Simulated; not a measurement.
# TiTeSe (P3m1): band structure with PBEsol

Aim: the band structure of TiTeSe with PBEsol.

Program: an electronic-structure code. These are calculated values, not measurements. Logs are shortened: lines on timing, memory, paths and dates and some standing lists are left out, and cuts for length are marked.

### 1 The crystal as given

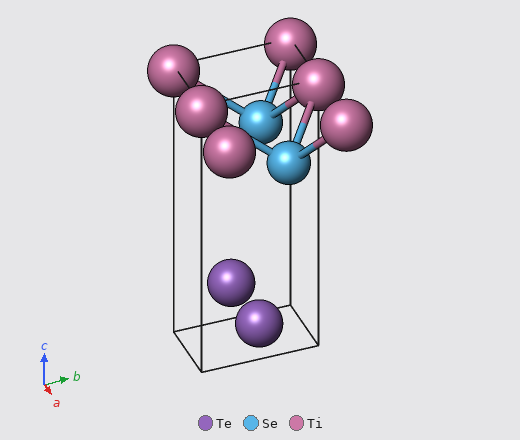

The structure, seen slightly off an axis (tellurium purple, selenium blue, titanium pink).

The cell comes from a database or a generator and needn't be the stable form of this composition.

### 2 Band structure, PBEsol

Contents of input.yaml:

```yaml
crystal:
  lattice:
    - [3.6851279116, 0.0, 0.0]
    - [-1.8425639558, 3.1914143876, 0.0]
    - [0.0, 0.0, 6.6347506049]
  atoms:
    - { symbol: Te, position: [0.6666666667, 0.3333333333, 0.25166794] }
    - { symbol: Se, position: [0.3333333333, 0.6666666667, 0.76961768] }
    - { symbol: Ti, position: [0.0, 0.0, 0.97871539] }
hamiltonian:
  xc: pbesol
  pseudopotentials: { kind: paw }
kpoints:
  mp_grid: { grid: [8, 8, 4] }
  band_path:
    path:
      - [[0.0, 0.0, 0.0], [0.5, 0.0, 0.0], [0.3333333333, 0.3333333333, 0.0], [0.0, 0.0, 0.0], [0.0, 0.0, 0.5], [0.5, 0.0, 0.5], [0.3333333333, 0.3333333333, 0.5], [0.0, 0.0, 0.5]]
      - [[0.5, 0.0, 0.5], [0.5, 0.0, 0.0]]
      - [[0.3333333333, 0.3333333333, 0.0], [0.3333333333, 0.3333333333, 0.5]]
    npoints: 14
scf:
  occupations: { method: fermi_dirac, width: 0.05 }
  n_extra_bands: 7
output:
  forces: true
  stress: true
  eigenvalues: true
  fatbands: true
```

Potentials or basis: built-in PAW.

Run with:

```console
dft run input.yaml --threads 2 --pin off --max-ram 5632MiB --backend cpu --events-out ev --progress --plain --runs-dir out
```

Standard output:

```text
Warning: RAYON_NUM_THREADS=2 ignored (pool sized by the plan → 2); use --threads N
scf.n_extra_bands = 7 over 22 filled bands (N_el = 44.0): the run solves 29 bands
Engine: dft, aarch64-unknown-linux-gnu
Pseudopotentials: kind: paw
Pseudopotential: Te, paw, valence charge 16, recommended cutoff 420 eV (normal), Te.paw
Pseudopotential: Se, paw, valence charge 16, recommended cutoff 420 eV (normal), Se.paw
Pseudopotential: Ti, paw, valence charge 12, recommended cutoff 420 eV (normal), Ti.paw
Functional definition: PBEsol
  exchange = pbesol_x
  correlation = pbesol_c
Crystal: 3 atoms, lattice volume = 78.030 Å³
Basis set: ecut = 420 eV, 1535 PW (Γ), exchange–correlation on 50×50×90 points (8 copies of the dense FFT grid, shifted against one another)
Bands: 29, of which v1, the nominal top of the filled ones, is band 22 counted from 1 (21 counted from 0)
Symmetry: 6 space group operations
Space group: P3m1 (ITA 156), of the structure as read, at distance tolerance 4.3e-5 Å
k-points: 35 of 256 (time reversal used)
Non-local potential: Te, projectors of the file, l = 0: 2, l = 1: 2, l = 2: 2, l = 3: 2
Non-local potential: Se, projectors of the file, l = 0: 2, l = 1: 2, l = 2: 3, l = 3: 1
Non-local potential: Ti, projectors of the file, l = 0: 3, l = 1: 2, l = 2: 3, l = 3: 1
PAW form: soft (Blöchl's): semilocal exchange-correlation on the pseudo side does not see the compensation charge
PAW frozen core: Te, regenerated for the run's functional, and the local potential with it (the file was generated under x = pbe(κ = 0.804, μ = 0.2195149727645171), c = pbe(β = 0.06672455060314922))
PAW frozen core: Se, regenerated for the run's functional, and the local potential with it (the file was generated under x = pbe(κ = 0.804, μ = 0.2195149727645171), c = pbe(β = 0.06672455060314922))
PAW frozen core: Ti, regenerated for the run's functional, and the local potential with it (the file was generated under x = pbe(κ = 0.804, μ = 0.2195149727645171), c = pbe(β = 0.06672455060314922))
PAW one-centre angular grid: Te, 590 points (default); XC on 64 Gauss nodes
PAW one-centre angular grid: Se, 590 points (default); XC on 64 Gauss nodes
PAW one-centre angular grid: Ti, 590 points (default); XC on 64 Gauss nodes
Initial density: superposition of atomic densities (neutral atoms: chi_scale 0, normalization atom), corrected by the library's trained network
Initial wavefunctions: pseudopotential atomic-orbital guess
Functional: x = pbesol(κ = 0.804, μ = 0.12345679012345678), c = pbesol(β = 0.046)
SCF iter   1: F=—  HF=-14802.384959 eV  |F-HF|=—  |Δ(HF+E_count)|=         —  Δρ=5.23e-3  dr2=3.40e-2  ethr=1.77e-3  ⟨swp⟩=6.2  Hψ=4592  notcnv=0
preconditioner: auto → LDOS  [metal: Δε(μ)=0.087 eV  Ē_g=7.942 eV  σ=0.050 eV  W_gap=0.40  n_scr=22 (ndim 8)  ℏωp=16.8 eV  f_vac=0.066  D(μ)=1.03/eV (n_scr^D=2)  β→1.0]
SCF iter   2: F=—  HF=-14802.389371 eV  |F-HF|=—  |Δ(HF+E_count)|=   4.41e-3  Δρ=7.12e-3  dr2=8.41e-2  ethr=7.72e-5  ⟨swp⟩=2.4  Hψ=2025  notcnv=0  defer=19
SCF iter   3: F=—  HF=-14802.378848 eV  |F-HF|=—  |Δ(HF+E_count)|=   1.05e-2  Δρ=1.37e-3  dr2=4.81e-3  ethr=7.72e-5  ⟨swp⟩=2.1  Hψ=1431  notcnv=0  defer=19
SCF iter   4: F=—  HF=-14802.378338 eV  |F-HF|=—  |Δ(HF+E_count)|=   5.10e-4  Δρ=2.89e-4  dr2=1.27e-4  ethr=1.09e-5  ⟨swp⟩=2.0  Hψ=1115  notcnv=0  defer=19
SCF iter   5: F=—  HF=-14802.378301 eV  |F-HF|=—  |Δ(HF+E_count)|=   3.68e-5  Δρ=6.66e-5  dr2=4.00e-6  ethr=2.88e-7  ⟨swp⟩=2.0  Hψ=1554  notcnv=0  defer=19
SCF iter   6: F=—  HF=-14802.378317 eV  |F-HF|=—  |Δ(HF+E_count)|=   1.59e-5  Δρ=1.59e-5  dr2=1.37e-7  ethr=9.10e-9  ⟨swp⟩=2.1  Hψ=1601  notcnv=0  defer=19
SCF iter   7: F=-14802.378317 eV  HF=-14802.378317 eV  |F-HF|=1.06e-8  |Δ(HF+E_count)|=   6.76e-8  Δρ=5.42e-6  dr2=2.07e-8  ethr=2.27e-10  ⟨swp⟩=7.9  Hψ=4345  notcnv=0
SCF 1 converged in 7 iterations: F = -14802.378317 eV  dr2 = 2.07e-8
NSCF: frozen V_eff on 129 k-points
SCF converged after 7 iterations
Free energy (F): -14802.378317 eV
Harris-Foulkes:  -14802.378317 eV  (|F-HF|=1.06e-8)
Internal energy: -14802.368790 eV  (E = F + TS)
E sigma→0 (E₀):  -14802.373554 eV
Entropy (-TS):   -0.009527 eV (-3.176 meV/atom)
Fermi energy:    8.870582 eV
--- Per-component energies (eV) ---
  E_band       = -843.208450
  E_kinetic    = 570.545046
  E_local      = -5120.948346  (includes V_loc(G=0)·N_el)
  E_nonlocal   = -891.861200
  E_hartree    = 2627.489744
  E_xc         = -323.623842
  E_vxc        = -324.046050  (∫ρ·V_xc dr)
  E_paw        = -7474.456292  (= ΣΔE_a)
  E_vpaw       = -331.878762  (= ΣTr[D̂ρ^β])
  E_aug_tail   = -0.000667  (compensation charges beyond the density's cutoff)
  E_ewald      = -4191.035883
  E_core_change = 1.522650  (= ΣΔE_core)
  E_smearing   = -0.009527  (= −TS)
  E_closure    = 0.000000  (closes the sum)
  Σ components = -14802.378317   (vs F -14802.378317, Δ=0.00e0)
--- Forces (eV/Å), atoms counted from 1 ---
  atom   1  Te     0.00000000     0.00000000    -0.00863105
  atom   2  Se     0.00000000    -0.00000000     0.10291739
  atom   3  Ti     0.00000000    -0.00000000    -0.09422489
  max |Σ_I F_I| component: 6.14e-5 eV/Å
--- Stress (GPa, compression-positive) ---
       -3.263898       0.000000       0.000000
        0.000000      -3.263898      -0.000000
       -0.000000      -0.000000      -1.445150
  P = ⅓ Tr σ = -2.6576 GPa (-26.576 kbar)
--- Band table (eV; the first three rows and the last of 35) ---
  k-point 0: bands = ["-48.4879", "-38.6111", "-38.6111", "-38.6057", "-38.6023", "-38.6023", "-27.4825", "-27.4825", "-27.4296", "-27.4296", "-27.4090", "-24.8313", "-24.8313", "-24.8070", "-4.5775", "-2.6388", "3.8824", "6.5295", "6.5295", "8.3895", "9.2217", "9.2217", "9.7112", "9.7828", "9.7828", "12.2164", "12.2164", "13.3837", "14.9269"]
  k-point 1: bands = ["-48.4879", "-38.6111", "-38.6111", "-38.6057", "-38.6023", "-38.6023", "-27.4825", "-27.4825", "-27.4296", "-27.4296", "-27.4090", "-24.8313", "-24.8313", "-24.8071", "-4.5366", "-2.7356", "4.3084", "6.5389", "6.5389", "7.4856", "9.2185", "9.2185", "9.7257", "9.7257", "9.8904", "12.3087", "12.3087", "13.8346", "15.4263"]
  k-point 2: bands = ["-48.4879", "-38.6111", "-38.6111", "-38.6057", "-38.6023", "-38.6023", "-27.4825", "-27.4825", "-27.4296", "-27.4296", "-27.4090", "-24.8313", "-24.8313", "-24.8071", "-4.4921", "-2.8336", "4.9951", "6.4800", "6.5484", "6.5484", "9.2154", "9.2154", "9.6712", "9.6712", "9.9664", "12.4002", "12.4002", "14.1725", "16.0679"]
  k-point 34: bands = ["-48.4835", "-38.6111", "-38.6105", "-38.6051", "-38.6020", "-38.6018", "-27.4783", "-27.4733", "-27.4346", "-27.4327", "-27.4025", "-24.8807", "-24.8636", "-24.7872", "-3.5931", "-1.3176", "4.4235", "4.7686", "5.4491", "6.0159", "6.8605", "7.0432", "9.5850", "9.9882", "10.0401", "11.3419", "12.2746", "14.4429", "15.0306"]
```

bands.tsv:

```text
# k_distance	band_0	band_1	band_2	band_3	band_4	band_5	band_6	band_7	band_8	band_9	band_10	band_11	band_12	band_13	band_14	band_15	band_16	band_17	band_18	band_19	band_20	band_21	band_22	band_23	band_24	band_25	band_26	band_27	band_28
# fermi_ev = 8.870582
[... 147 lines left out ...]
6.765496	-57.353980	-47.481667	-47.481054	-47.475663	-47.472473	-47.472471	-36.347394	-36.345048	-36.305098	-36.303560	-36.272992	-33.744398	-33.742667	-33.657459	-12.445788	-10.147545	-4.134821	-3.998416	-3.900542	-2.983249	-2.005672	-1.911401	0.888739	1.043580	1.083027	2.531995	3.367093	6.062925	6.213971
6.799318	-57.353980	-47.481667	-47.481054	-47.475663	-47.472473	-47.472471	-36.347394	-36.345048	-36.305098	-36.303560	-36.272992	-33.744398	-33.742667	-33.657459	-12.445766	-10.147492	-4.136522	-4.001405	-3.896008	-2.989695	-1.999638	-1.908809	0.888509	1.041786	1.079418	2.537495	3.379670	6.046014	6.190408
```

It took 23 s on 2 threads of Arm Neoverse N1, shared host; peak memory 0.43 GiB.

Results:

| Quantity | Value |
| --- | --- |
| Free energy | -14802.3783 eV |
| Pressure | -2.7 GPa |
| Largest force | 0.103 eV/Å |
| Band gap on the k mesh | none (metal or under the smearing width) |

Forces in eV/Å, atoms in the order of the input:
```
Te   0.000  0.000 -0.009
Se   0.000  0.000  0.103
Ti   0.000  0.000 -0.094
```

Levels at the corners of the path, in eV from the Fermi level:
```tsv
point	band 20	band 21	band 22	band 23	band 24	band 25
Γ	-0.48	0.35	0.35	0.84	0.91	0.91
M	-2.40	-2.22	-0.94	0.10	1.14	1.43
K	-2.57	-2.53	-2.13	0.91	1.21	1.41
Γ	-0.48	0.35	0.35	0.84	0.91	0.91
A	-2.32	0.34	0.34	0.80	0.80	1.10
L	-2.46	-1.45	-0.78	-0.06	1.14	1.40
H	-2.99	-2.00	-1.91	0.89	1.04	1.08
A	-2.32	0.34	0.34	0.80	0.80	1.10
L	-2.46	-1.45	-0.78	-0.06	1.14	1.40
M	-2.40	-2.22	-0.94	0.10	1.14	1.43
K	-2.57	-2.53	-2.13	0.91	1.21	1.41
H	-2.99	-2.00	-1.91	0.89	1.04	1.08
```

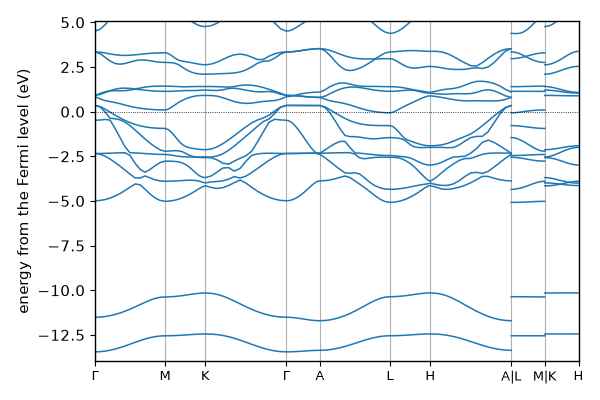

Bands along the path. Deeper bands lie below the picture.

Caveat: spin-orbit coupling is left out, which moves the levels of the heavy elements; this functional lacks dispersion, which binds the layers, so pressure and spacing across them come out too large.

### 3 The reference run

An earlier run on the cell as given: functional PBEsol; potentials or basis built-in PAW; cutoff 420 eV (not typed: the program's choice for these potentials); k mesh 8 × 8 × 4; occupations fermi-dirac, width 0.05 eV; no spin polarisation.

- Pressure: -2.7 GPa
- Largest force: 0.103 eV/Å
- Band gap on the k mesh: none (metal or under the smearing width)
